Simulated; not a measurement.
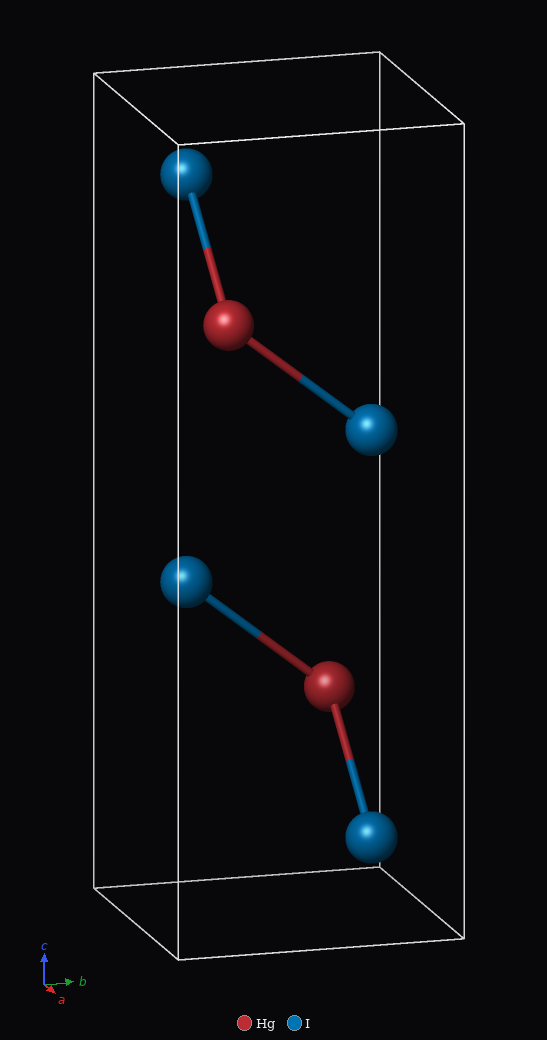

The image is a ball-and-stick drawing of a crystal, viewed slightly off an axis. One simulation cell is outlined, and atoms on its boundary appear in each equivalent place.

```yaml
crystal:
  lattice:
    - [4.34919, 0.00000, 0.00000]
    - [0.00000, 4.34919, 0.00000]
    - [0.00000, 0.00000, 12.29129]
  atoms:
    - { symbol: Hg, position: [0.25000, 0.75000, 0.25000] }
    - { symbol: Hg, position: [0.75000, 0.25000, 0.75000] }
    - { symbol: I, position: [0.25000, 0.25000, 0.39120] }
    - { symbol: I, position: [0.25000, 0.25000, 0.89120] }
    - { symbol: I, position: [0.75000, 0.75000, 0.60880] }
    - { symbol: I, position: [0.75000, 0.75000, 0.10880] }
```

Run with an electronic-structure code, DFT, PAW plane waves, PBE and these settings: plane-wave cutoff 420 eV, a 6×6×2 k-point grid, Fermi-Dirac smearing of 0.1 eV, no spin polarisation.

Q: What does a Bader analysis give?

A: Hg +0.36 e; I -0.18 e.

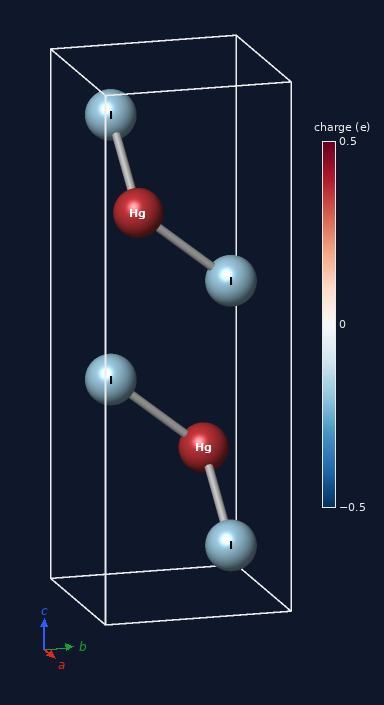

The atoms coloured by those charges.

The geometry is that of a structure as deposited in the Crystallography Open Database, scaled to 99.3 % of the listed volume, without relaxation. It was run through an electronic-structure code as a DFT input.

The run behind this (6 atoms in its input) took 80 s (wall time) on one thread (processor not recorded). The program was a development build.
